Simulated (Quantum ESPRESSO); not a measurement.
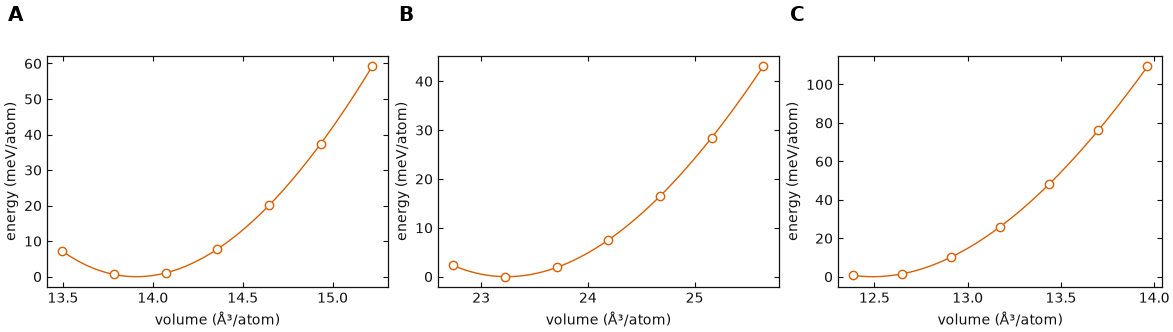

Each panel shows the energy against volume for one of these solids: SnS, Pnma (No. 62); ZrC, P6_3/mmc (No. 194); ZrPbO₃, Amm2 (No. 38).

How it was computed, with Quantum ESPRESSO 7.5: plane-wave DFT, no spin polarisation; energies at scaled volumes of the given cell, shape and fractions fixed, counted from the fit's minimum, third-order Birch-Murnaghan fit. Level: LDA.

Question: Match the panels to the solids.

Answer: A is ZrPbO₃ (energy from 0.63 meV/atom to 59.16 meV/atom, V0 13.91 Å³/atom, B0 180 GPa); B is SnS (energy from 0.00 meV/atom to 43.04 meV/atom, V0 23.24 Å³/atom, B0 66.1 GPa); C is ZrC (energy from 1 meV/atom to 109 meV/atom, V0 12.49 Å³/atom, B0 244 GPa).

For SnS, limits of the calculation: coarse k mesh; the atomic fractions, and in a volume scan the shape, are frozen while scaling, which makes layered, chain and framework solids too stiff.

For ZrC, limits of the calculation: the atomic fractions, and in a volume scan the shape, are frozen while scaling, which makes layered, chain and framework solids too stiff.

For ZrPbO₃, limits of the calculation: spin-orbit coupling left out, heavy elements; the atomic fractions, and in a volume scan the shape, are frozen while scaling, which makes layered, chain and framework solids too stiff.

Time and hardware: 3 timed runs behind this (LDA equation of state; inputs of 4 to 8 atoms) needed 1.7 to 19 min of wall time each, on 2 MPI ranks of various Arm Neoverse and Intel Xeon processors. Launch command of the longest: `OMP_NUM_THREADS=1 mpirun -n 2 pw.x -in pw.in > pw.out`. The hosts were shared with other jobs, which can slow a run.
